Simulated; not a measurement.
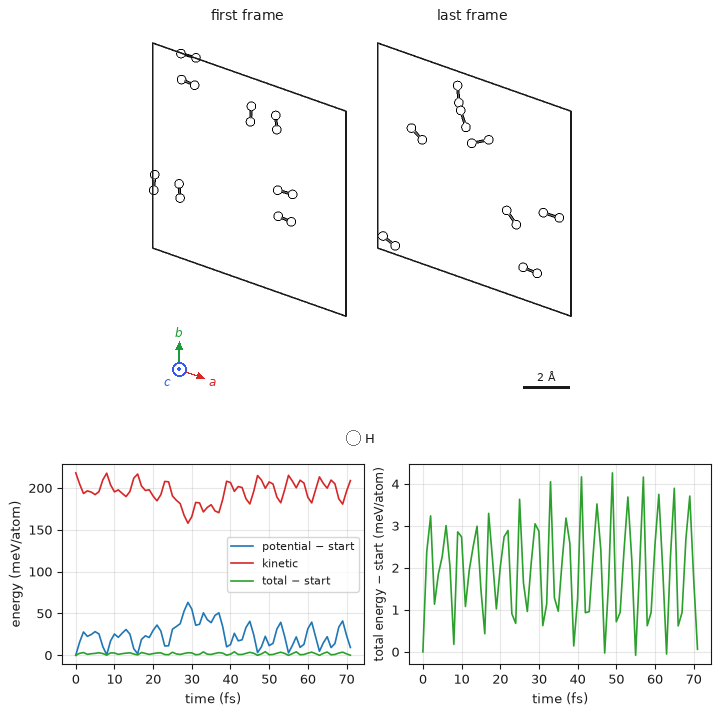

A Born-Oppenheimer molecular dynamics run of a 16-atom cell of H (set up in P2_12_12_1), 71 fs long. Style: ball-and-stick. Shown: the simulation cell, along the c axis.

All numbers below come from DFT PBEsol, scalar-relativistic, plane waves, PAW. Set-up: plane-wave cutoff 420 eV; k-point mesh 2 × 2 × 2; Fermi-Dirac smearing 0.155 eV; volume 1.06 times that of the reference cell; constant energy (NVE); velocities drawn for 1800 K; time step 1 fs.

> Is this trajectory numerically sound?

The total energy stays between −0.082 and 4.3 meV per atom of its start. A straight-line fit has a slope that amounts to −0.017 meV per atom over 71 fs (under 0.1 % of the mean kinetic energy), and the ripple about it is 8.9 % of the kinetic energy's fluctuation. That is tolerable for a short run, though not tight (an offset or drift over 2 % of the kinetic energy, or a ripple over 7 %). The time step of 1 fs is long for the fastest vibrations here (lightest element hydrogen). The mean temperature in the second half is 1634 K (standard deviation 97 K). The potential energy in the second half lies on average 22.1 meV per atom above the first frame. The mean pressure there is 0.2 GPa.

The run took roughly 6 core-minutes on a shared host.
